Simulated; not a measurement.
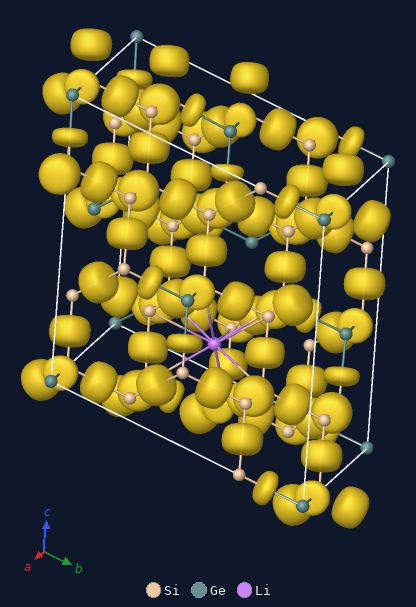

Figure 1: LiSi$_{28}$Ge$_{4}$ (cell with a defect). Isosurface of the electron localisation function at 0.8 (yellow), seen slightly off an axis. Only the valence region is drawn (cores and ρ < 0.01 e/Å³ removed). Sticks mark near contacts.

The SCF solution may not be the lowest one; the program warned that a starting moment wasn't kept; spin-polarised, but the moments vanished.

These are results of an electronic-structure code, DFT PBE, scalar-relativistic, plane waves, PAW, not measurements.

In a PAW calculation such maps are meaningful between the atoms, not at the nuclei.

```yaml
crystal:
  lattice:
    - [-5.50071, 5.50071, 5.50071]
    - [5.50071, -5.50071, 5.50071]
    - [5.50071, 5.50071, -5.50071]
  atoms:
    - { symbol: Si, position: [0.25030, 0.25138, 0.25224] }
    - { symbol: Si, position: [0.75279, 0.75386, 0.25269] }
    - { symbol: Si, position: [0.75170, 0.25274, 0.75265] }
    - { symbol: Si, position: [0.25163, 0.75277, 0.75262] }
    - { symbol: Si, position: [0.49850, 0.75075, 0.74977] }
    - { symbol: Si, position: [0.99815, 0.25020, 0.74918] }
    - { symbol: Si, position: [0.99886, 0.75052, 0.24954] }
    - { symbol: Si, position: [0.49851, 0.24130, 0.24981] }
    - { symbol: Si, position: [0.24720, 0.24832, 0.49842] }
    - { symbol: Si, position: [0.75671, 0.75785, 0.50789] }
    - { symbol: Si, position: [0.74780, 0.24855, 0.99843] }
    - { symbol: Si, position: [0.24744, 0.74890, 0.99841] }
    - { symbol: Si, position: [0.24028, 0.49962, 0.24970] }
    - { symbol: Si, position: [0.74945, 0.99991, 0.24941] }
    - { symbol: Si, position: [0.74974, 0.49959, 0.74971] }
    - { symbol: Si, position: [0.24914, 0.99923, 0.74908] }
    - { symbol: Si, position: [0.49851, 0.74779, 0.50055] }
    - { symbol: Si, position: [0.99840, 0.24635, 0.49949] }
    - { symbol: Si, position: [0.99852, 0.74638, 0.99958] }
    - { symbol: Si, position: [0.49848, 0.24521, 0.99853] }
    - { symbol: Si, position: [0.49847, 0.49949, 0.73883] }
    - { symbol: Si, position: [0.00460, 0.00564, 0.75240] }
    - { symbol: Si, position: [0.99237, 0.49948, 0.24624] }
    - { symbol: Si, position: [0.49843, 0.99337, 0.24623] }
    - { symbol: Si, position: [0.74673, 0.49963, 0.50047] }
    - { symbol: Si, position: [0.24534, 0.99953, 0.49944] }
    - { symbol: Si, position: [0.24425, 0.49960, 0.99844] }
    - { symbol: Si, position: [0.74539, 0.99962, 0.99948] }
    - { symbol: Ge, position: [0.99912, 0.49955, 0.50041] }
    - { symbol: Ge, position: [0.49854, 0.00021, 0.50045] }
    - { symbol: Ge, position: [0.49853, 0.49950, 0.98912] }
    - { symbol: Ge, position: [0.99792, 0.99891, 0.99983] }
    - { symbol: Li, position: [0.49839, 0.49946, 0.24716] }
```

> Identify the bonds, lone pairs and shells in this picture.

The ELF exceeds this value in 16 regions between bonded Ge–Si atoms and 48 regions between bonded Si–Si atoms, counted in one cell of 33 atoms. Regions shared between cells count once.

Values along the shortest contacts:
Si–Si (2.35 Å): the ELF peaks at about 0.95 between the atoms. Si–Ge (2.38 Å): the ELF peaks at about 0.90 between the atoms.

The PBE relaxation behind this (33 atoms in its input) took 2.8 min on 4 threads of AMD EPYC 9R45 (Zen 5), with a peak memory of 3 GiB. Command: `dft run input.yaml --threads 4 --pin off --max-ram 10240MiB --backend cpu --events-out ev --progress --plain --runs-dir out`. The host was shared with other jobs. The program was a development build.
